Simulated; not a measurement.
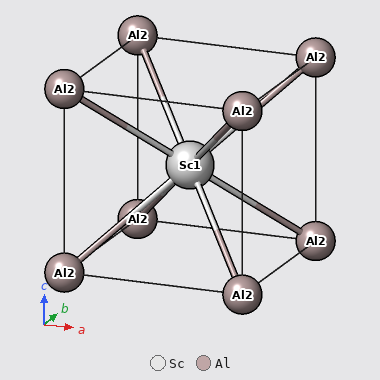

The system is ScAl (Pm-3m, No. 221; 2 atoms in the cell); the picture shows the reference structure. The cell is strained homogeneously, by one strain along x and y and another along z, with fractional coordinates fixed (x, y and z along the cube axes). Coordinates scanned: (1) strain along x and y; (2) strain along z. The scan uses a 5 × 5 grid. Energies: meV/atom, counted from the lowest grid point. The reference cell is the one listed in the database, not relaxed at this level. All numbers below come from DFT r2SCAN, scalar-relativistic, plane waves, PAW. Settings: cutoff 500 eV, k-mesh 14×14×14, gaussian smearing 0.15 eV, no spin polarisation.

Its coordinates:

```xyz
2
Lattice="3.3703 0.0000 0.0000 0.0000 3.3703 0.0000 0.0000 0.0000 3.3703" Properties=species:S:1:pos:R:3 pbc="T T T"
Sc    1.6852    1.6852    1.6852
Al    0.0000    0.0000    0.0000
```

Range: strain along x and y from −3.0 to 3.0 %; strain along z from −3.0 to 3.0 %.

> Predict the map.

The lowest grid point is at strain along x and y = 0.0 %, strain along z = 0.0 %. No other kind of well shows on this grid. The highest grid point, strain along x and y = −3.0 %, strain along z = −3.0 %, lies 42.9 meV/atom above the lowest.

```
strain along z ↓, strain along x and y →  −3.0  −1.5  0.0   1.5   3.0
                                     3.0   8.0   1.6  4.9  16.7  36.2
                                     1.5  12.4   1.9  1.3   9.5  25.7
                                     0.0  19.6   4.7  0.0   4.5  17.3
                                    −1.5  29.6  10.2  1.3   2.0  11.3
                                    −3.0  42.9  18.8  5.6   2.4   8.1
```

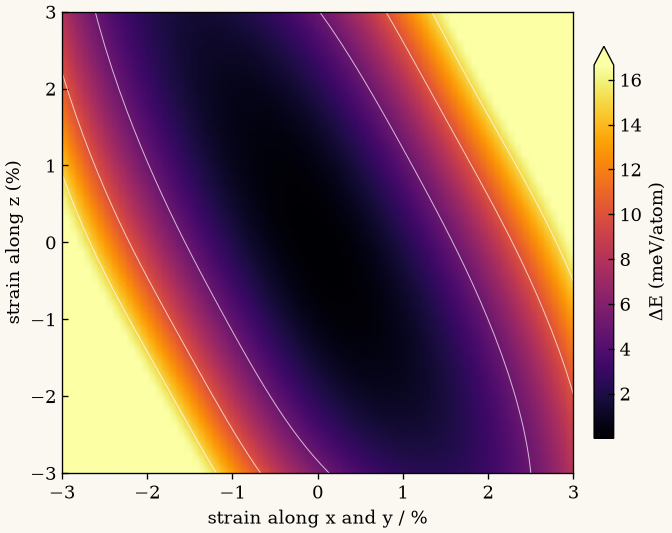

The picture shows a smooth colour map with a few white contour lines, one colour for all values above the top of the scale. Between grid points the surface is interpolated.
